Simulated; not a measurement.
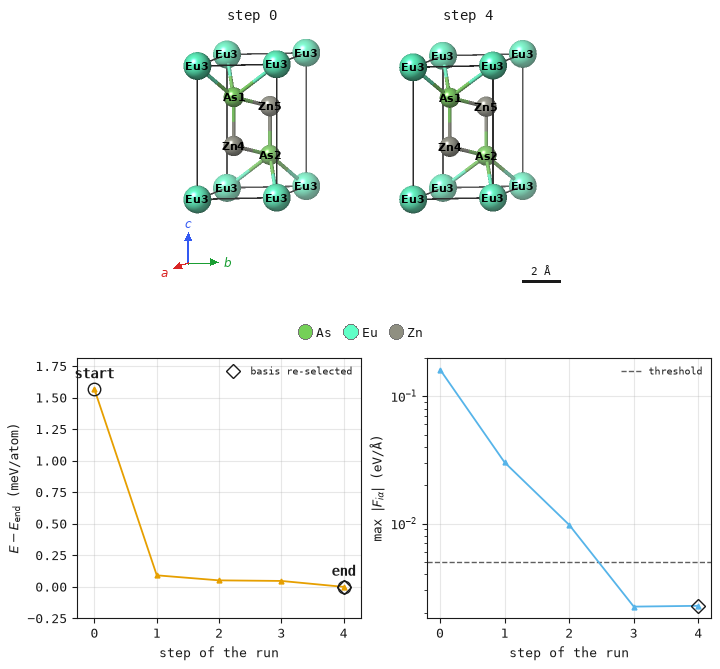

First and last geometry of a relaxation of a crystal of EuZn$_{2}$As$_{2}$ (set up in P-3m1), with the history of the run. The picture is a ball-and-stick view of the cell of the calculation, seen slightly off an axis.

Level of theory: DFT PBE, scalar-relativistic, plane waves, PAW.

The input:
```yaml
crystal:
  lattice:
    - [4.22098396, 0.0, 0.0]
    - [-2.11049198, 3.65547934, 0.0]
    - [0.0, 0.0, 7.11114449]
  atoms:
    - { symbol: As, position: [0.6666666667, 0.3333333333, 0.73305313] }
    - { symbol: As, position: [0.3333333333, 0.6666666667, 0.26694687] }
    - { symbol: Eu, position: [0.0, 0.0, 0.0], spin: 7.45 }
    - { symbol: Zn, position: [0.6666666667, 0.3333333333, 0.36750673] }
    - { symbol: Zn, position: [0.3333333333, 0.6666666667, 0.63249327] }
basis:
  ecutwfc: 420
kpoints:
  mp_grid: { grid: [9, 9, 6] }
hamiltonian:
  xc: pbe
scf:
  occupations: { method: gaussian, width: 0.05 }
  lower_state_search: "off"
output:
  forces: true
  stress: true
  eigenvalues: true
  populations: true
  hubbard: { sites: [{ species: Eu, l: f }] }
  write_density: true
  write_potential: true
  elf: true
  volumetric_format: npy
magnetization:
  spin_polarized: true
relax:
  adjacent_minimum: "off"
  f_tol: 0.005
  max_steps: 80
  cell: { stress_tol: 0.05 }
```

Launched with:
```bash
dft run input.yaml --threads 8 --pin off --max-ram 14336MiB --backend cpu --events-out ev --progress --plain --runs-dir out
```

Question: Read the history and describe the run.

Answer: It converged. Over 3 accepted moves (4 points after the start) the energy falls by 1.6 meV per atom. Largest force component: 0.16 eV/Å at the start, 0.0023 eV/Å at the end. Pressure: 0.49 GPa at the start and 0.01 GPa at the end. At 1 point the geometry stayed and the basis and grid were re-selected for the new cell (energy shift of less than 0.05 meV per atom at most each time). The largest moves relative to the cell, 0.022 Å, are those of As1 and As2. As2 goes along −c. By element the largest moves are As 0.022 Å, Zn 0.016 Å. Eu stays in place. The drawn cell changes as follows: a = b 4.221 → 4.250 Å (+0.7 %), c 7.111 → 7.047 Å (−0.9 %); the volume changes by +0.5 %. Among the contacts that change: As1–Zn5 2.540 → 2.556 Å, As1–Zn4 2.599 → 2.614 Å, As1–Eu3 3.089 → 3.078 Å. The space group stays P-3m1 (No. 164). Cost: 21 s on 8 threads of Intel(R) Xeon(R) 6975P-C (Granite Rapids) (shared host), peak memory 1 GiB.

Limits of the set-up: 4f states are treated without a Hubbard U.
